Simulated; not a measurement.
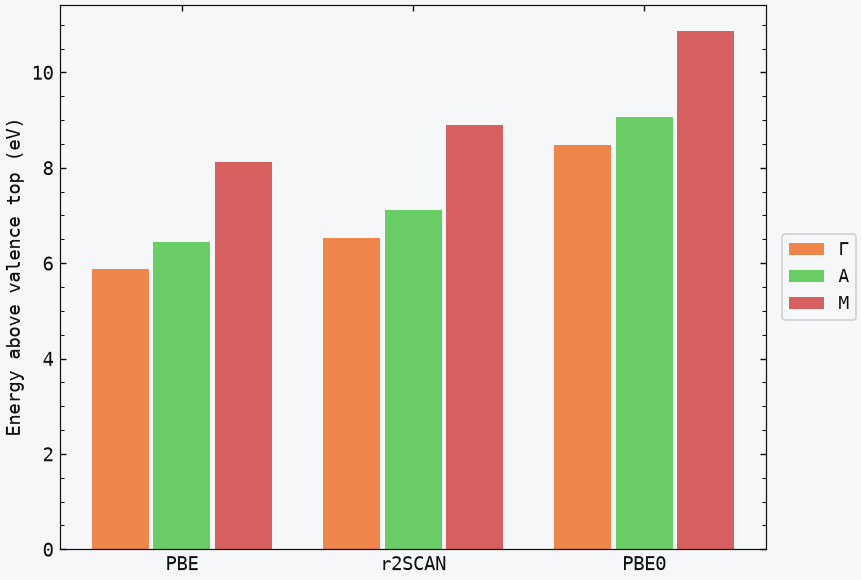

Lowest conduction level at each named k point, counted from the valence-band top at K, by several methods on one cell of AlPO₄, space group P3_121 (No. 152), 18 atoms in the cell, relaxed with r2SCAN; a = 4.948 Å, c = 10.967 Å (hexagonal axes). All runs are without spin-orbit coupling and carry no moments. The cell is at 5 GPa in PBE.

```
method  program  Γ (eV)  A (eV)  M (eV)
   PBE  unnamed    5.88    6.45    8.13
r2SCAN  unnamed    6.53    7.11    8.89
  PBE0  unnamed    8.48    9.07   10.87
```

Question: What does HSE06 give? It was run as: HSE06, built-in PAW set, 6×6×2 k mesh, 420 eV cutoff, fixed occupations.

Answer: HSE06 screens off the long-range part of PBE0's exact exchange, so it lies between PBE and PBE0, here 0.76 eV under PBE0 at Γ. HSE06 gives 7.72 eV at Γ, 8.30 eV at A and 10.10 eV at M, which is +1.84 eV from PBE at Γ.

Question: Does HSE06 shift these levels rigidly from PBE?

Answer: The shifts are +1.84 eV at Γ, +1.85 eV at A and +1.97 eV at M, and at points that aren't plotted +1.98 eV (L), +1.98 eV (K) and +2.07 eV (H): over the named points that both runs hold, a spread of 0.23 eV on a mean of 1.95 eV, so one shift describes them only roughly.

Question: How do the methods rank at Γ?

Answer: From low to high: PBE 5.88, r2SCAN 6.53, HSE06 7.72, PBE0 8.48 eV.

Settings. PBE: built-in PAW set, 6×6×2 k mesh, 420 eV cutoff, Fermi-Dirac smearing of 0.02 eV. r2SCAN: built-in PAW set, 6×6×2 k mesh, 500 eV cutoff, fixed occupations. PBE0: built-in PAW set, 6×6×2 k mesh, 420 eV cutoff, fixed occupations.

The cell comes from a database of computed structures, and whether it is the stable form of this composition wasn't checked. r2SCAN, HSE06 and PBE0: the PAW data sets were made with another functional. LDA, GGA and most meta-GGA functionals understate gaps.

Wall time of the runs with 18 atoms in the input: r2SCAN single point, 8.9 s; PBE band structure, 10 s; HSE06 single point, 90 s; PBE0 single point, 91 s. They ran on one NVIDIA H100 GPU, with 4 threads of AMD EPYC 7R13 (Zen 3). Each time covers all that its run computed. The hosts were shared, and the program was a development build.
